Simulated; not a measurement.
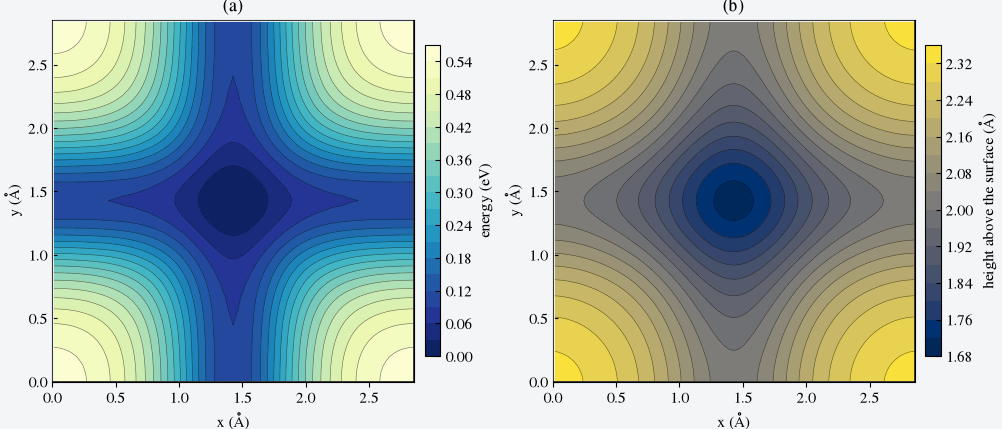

Cl on a W(100) slab cut from the Fm-3m phase, its upper half relaxed before the scan (12 atoms of substrate and one adsorbate in a 2 × 2 cell). Cl is moved over the surface cell; relaxed at each place: the height of the adsorbate's atoms; substrate rigid; the origin of the map has the adsorbate above W9. Places are given modulo a cell vector. The map is drawn in real space over the plane of the surface. The grid has 6 × 6 points; 10 points were computed and 26 follow by symmetry. Places are given in fractions of the 1 × 1 surface cell. All energies are given in eV relative to the lowest grid point. These are results of an electronic-structure code, DFT PBE, scalar-relativistic, plane waves, PAW, not measurements. Settings: cutoff 420 eV, k-mesh 5×5×1, gaussian smearing 0.1 eV, no spin polarisation.

Panel (a) is the energy and panel (b) the computed height above the surface on the same grid.

Drawn: filled contours, the outline of one cell of the plane. Between grid points the surface is interpolated.

### How does the height above the surface vary over the map, and what is it at the lowest grid point?

It runs from 1.70 Å at a fourfold hollow over a second-layer W atom, (3/6, 3/6) of the cell vectors to 2.33 Å at the top site over a surface W atom, (0/6, 0/6) of the cell vectors. At the lowest grid point, a fourfold hollow over a second-layer W atom, (3/6, 3/6) of the cell vectors, it is 1.70 Å.

PAW datasets: the set soft_1.

Cost: the run behind this (13 atoms in its input) took 6.8 min (wall time) on 4 threads of Arm Neoverse V2. Launch command: `dft run input.yaml --threads 4 --pin off --max-ram 12288MiB --backend cpu --events-out ev --progress --plain --runs-dir out`. The host was shared, so the time is rough. The program was a development build.
